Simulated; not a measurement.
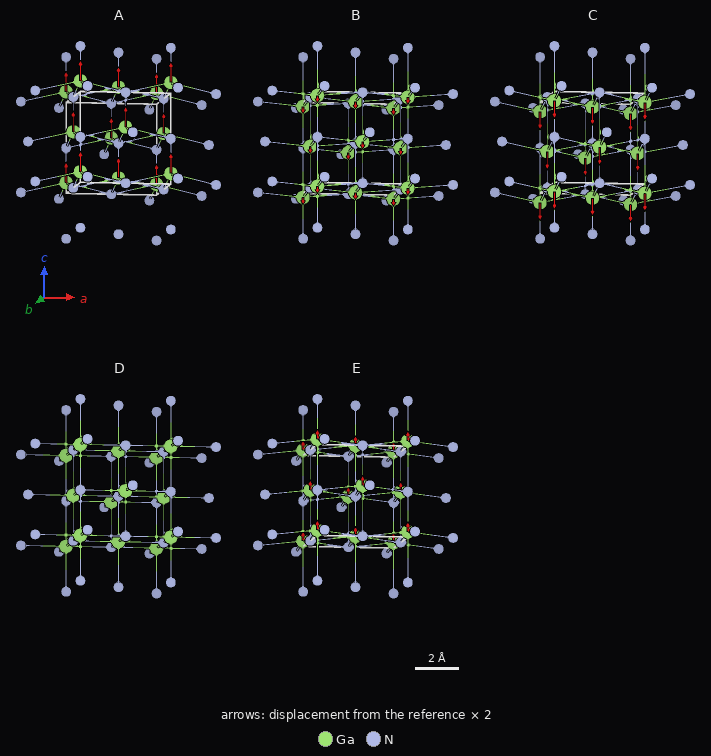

Energy scan for solid GaN (Fm-3m), in which the whole Ga sublattice is shifted rigidly, towards the nearest copy of atom 2 (N) at 2.135 Å, all else fixed. A ball-and-stick model of the conventional cell (4 times the calculation's cell), seen along the b axis, with a slight tilt. Red arrows: displacements from the reference. Lengths and directions refer to the drawn axes.

Method: DFT r2SCAN, scalar-relativistic, plane waves, PAW. Settings: plane-wave cutoff 500 eV; k-point mesh 12 × 12 × 12; occupations gaussian; smearing width 0.05 eV; no spin polarisation. Energies (free energies at the smearing named) are counted from the cell as listed in its source, which wasn't relaxed.

Order these geometries by energy, lowest first.

Lowest first: D (the displacement 0.00 Å, 0 meV/cell), B (the displacement 0.1875 Å, 44 meV/cell), E (the displacement −0.25 Å, 101 meV/cell), C (the displacement 0.4375 Å, 648 meV/cell), A (the displacement −0.50 Å, 1061 meV/cell). Over the whole scan: of the computed points the lowest is at the displacement 0.00 Å, 0 meV/cell. The end points stand at 1061 meV/cell (−0.50 Å) and 1061 meV/cell (0.50 Å). The well is symmetric. At the highest point the shortest interatomic distance is 1.64 Å, against 2.13 Å in the reference. The distortion takes the space group from Fm-3m to I4mm.

Timing: 9 of the runs behind this (r2SCAN single point; inputs of 2 atoms) took 3.6 to 10 s of wall time each (median 8.5 s), on one thread of Intel Xeon at 2.7 GHz. Launch command: `dft run input.yaml --threads 1 --pin off --max-ram 2560MiB --backend cpu --events-out ev --progress --plain --runs-dir out`. The hosts were shared, so the times are rough. The program was a development build.
